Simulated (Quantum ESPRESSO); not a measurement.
# A series of single points on TiAl

System: TiAl (P4/mmm, 2 atoms in the cell).
Method: Kohn-Sham DFT of a periodic cell, PBEsol, GBRV 1.5 PBEsol, no spin polarisation (Quantum ESPRESSO 7.5).

The 7 runs differ only in the geometry, by an even scaling of the cell at fixed fractional positions. The structure derives from an entry of the Crystallography Open Database.

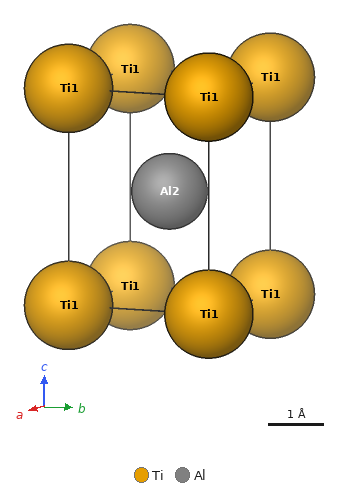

Figure 1. The structure of run 4 (spheres-only view of the cell of the calculation, seen slightly off an axis; atoms are numbered from 1 in the order of the input). An atom can appear more than once, as a periodic image.

### Input file of run 4
```
&CONTROL
  calculation = 'scf'
  prefix = 'pwscf'
  outdir = './tmp'
  pseudo_dir = './pseudo'
  tprnfor = .true.
  tstress = .true.
  disk_io = 'low'
/
&SYSTEM
  ibrav = 0
  celldm(1) = 8
  nat = 2
  ntyp = 2
  ecutwfc = 45
  ecutrho = 360
  nbnd = 13
  occupations = 'smearing'
  smearing = 'fd'
  degauss = 0.00367493
/
&ELECTRONS
  conv_thr = 4d-10
  electron_maxstep = 120
  mixing_beta = 0.5
/
ATOMIC_SPECIES
Ti    47.8670 ti_pbesol_v1.4.uspp.F.UPF
Al    26.9815 al_pbesol_v1.uspp.F.UPF
CELL_PARAMETERS alat
  0.6702149916751   0.0000000000000   0.0000000000000
  0.0000000000000   0.6702149916751   0.0000000000000
  0.0000000000000   0.0000000000000   0.9588234140586
ATOMIC_POSITIONS crystal
Ti     0.0000000000    0.0000000000    0.0000000000
Al     0.5000000000    0.5000000000    0.5000000000
K_POINTS automatic
9 9 7 0 0 0
```

### File pp_density.in of run 4
```
&INPUTPP
  prefix = 'pwscf'
  outdir = './tmp'
  filplot = 'density.dat'
  plot_num = 0
/
&PLOT
  nfile = 1
  filepp(1) = 'density.dat'
  iflag = 3
  output_format = 6
  fileout = 'density.cube'
/
```

### File pp_potential.in of run 4
```
&INPUTPP
  prefix = 'pwscf'
  outdir = './tmp'
  filplot = 'potential.dat'
  plot_num = 11
/
&PLOT
  nfile = 1
  filepp(1) = 'potential.dat'
  iflag = 3
  output_format = 6
  fileout = 'potential.cube'
/
```

Command:
```bash
OMP_NUM_THREADS=1 mpirun -n 2 pw.x -nk 2 -in pw.in > pw.out
OMP_NUM_THREADS=1 mpirun -n 1 pp.x -in pp_density.in > pp_density.out
OMP_NUM_THREADS=1 mpirun -n 1 pp.x -in pp_potential.in > pp_potential.out
```

Lattice vectors (Å) and fractional positions of run 4:
```
   2.837300    0.000000    0.000000
   0.000000    2.837300    0.000000
   0.000000    0.000000    4.059100
Ti  0.000000  0.000000  0.000000
Al  0.500000  0.500000  0.500000
```

Run 5 has the same physical settings and fractional positions; its lattice vectors (Å) are:
```
   2.856091    0.000000    0.000000
   0.000000    2.856091    0.000000
   0.000000    0.000000    4.085982
```

### Results, with one run withheld

```tsv
run	volume per atom (Å³)	free energy per atom, from the lowest run given (meV)	pressure (GPa)
1	15.358	3.95	3.29
2	15.685	0.00	0.59
3	16.012	1.30	−1.85
4	16.338	7.33	−4.06
5	16.665	?	?
6	16.992	31.80	−7.85
7	17.319	49.45	−9.46
```

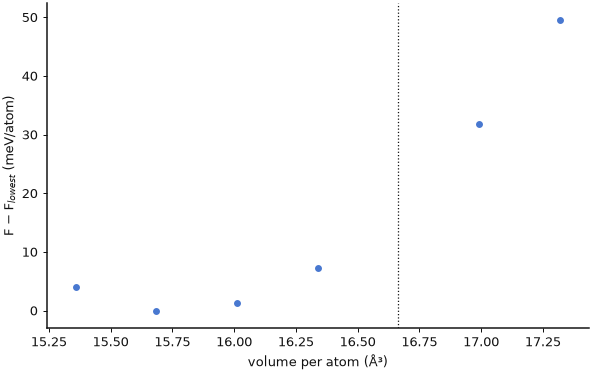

Figure 2. Free energy per atom of the runs given; the dotted line marks run 5.

What should run 5 give?

A cubic polynomial in V^(−2/3) (the Birch–Murnaghan form), fitted to the 6 runs given, misses them by under 0.01 meV per atom. With x = V^(−2/3) − 0.15581 Å⁻², it reads F = 5.4707 − 3449.4 x + 5.2946e+05 x² + 5403.9 x³ (meV per atom). At run 5 it gives 17.64 meV per atom, and the run itself gives 17.63. The slope of the fit gives a pressure −dF/dV of −6.03 GPa there, and the run prints −6.05 GPa. The fit has its minimum at 15.763 Å³ per atom, where V d²F/dV² gives 121 GPa. Cell shape and fractional positions are held, so this is the stiffness under even scaling; the relaxed bulk modulus wasn't computed.

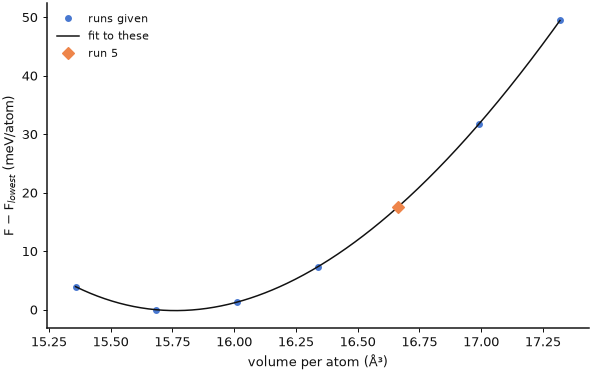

Figure 3. The fit and the withheld run.

### Some lines of the output (run 5)
```
[...]
     number of k points=    60  Fermi-Dirac smearing, width (Ry)=  0.0037
     total energy              =    -125.65908622 Ry
     total energy              =    -125.74033667 Ry
     total energy              =    -125.86498305 Ry
     total energy              =    -125.86813855 Ry
     total energy              =    -125.86816841 Ry
     total energy              =    -125.86817148 Ry
     total energy              =    -125.86817225 Ry
     total energy              =    -125.86817231 Ry
     the Fermi energy is    10.5270 ev
!    total energy              =    -125.86817231 Ry
     The total energy is F=E-TS. E is the sum of the following terms:
     Computing stress (Cartesian axis) and pressure
          total   stress  (Ry/bohr**3)                   (kbar)     P=      -60.46
```

Notes on the run: negative rho.

Time and hardware: 7 timed runs behind this (PBEsol single point; inputs of 2 atoms) needed 6.5 to 9.3 s of wall time each (median 6.9 s), on 2 MPI ranks of Arm Neoverse V2. The hosts were shared, so the times are rough.
